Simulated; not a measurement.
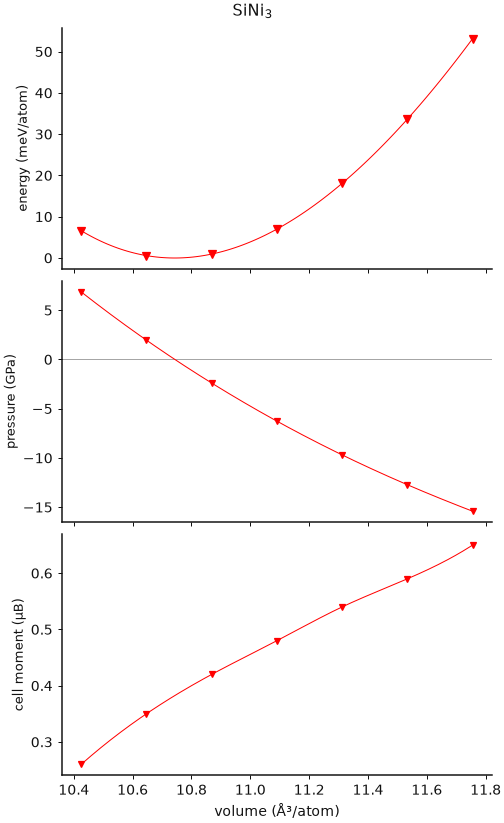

The figure shows the energy, pressure and cell moment against volume for SiNi₃, space group R-3m (No. 166).

Cell as given: a = 7.806 Å, b = 7.806 Å, c = 7.806 Å, α = 19.07°, β = 19.07°, γ = 19.07°; 4 atoms.

How it was computed, with an electronic-structure code: all-electron LAPW DFT, collinear spins; energies at scaled volumes of the given cell, shape and fractions fixed, counted from the fit's minimum, third-order Birch-Murnaghan fit. Level: PBEsol, collinear spin.

k mesh 12×12×12; occupations Fermi–Dirac; smearing width 0.05 eV; potentials all electron LAPW, scalar relativistic; program settings basis error eV/atom 0.001.

What equilibrium volume and bulk modulus follow from the curve?

A third-order Birch–Murnaghan fit gives V0 = 10.74 Å³/atom, B0 = 213 GPa and B′ = 4.8.

What does the pressure do across the range?

It falls from 6.87 GPa at volume 10.42 Å³/atom to −15.41 GPa at 11.76 Å³/atom, and changes sign near 10.75 Å³/atom.

How does the cell moment vary with volume?

It rises from 0.26 μB at volume 10.42 Å³/atom to 0.65 μB at 11.76 Å³/atom.

Note: the program warns: seeded moment not kept; the atomic fractions, and in a volume scan the shape, are frozen while scaling, which makes layered, chain and framework solids too stiff.

Timing: the PBEsol equation of state behind this (4 atoms in its input) took 12 min (wall time) on 4 threads of Intel Xeon Platinum 8259CL (Skylake/Cascade Lake). The host was shared with other jobs. The program was a development build.
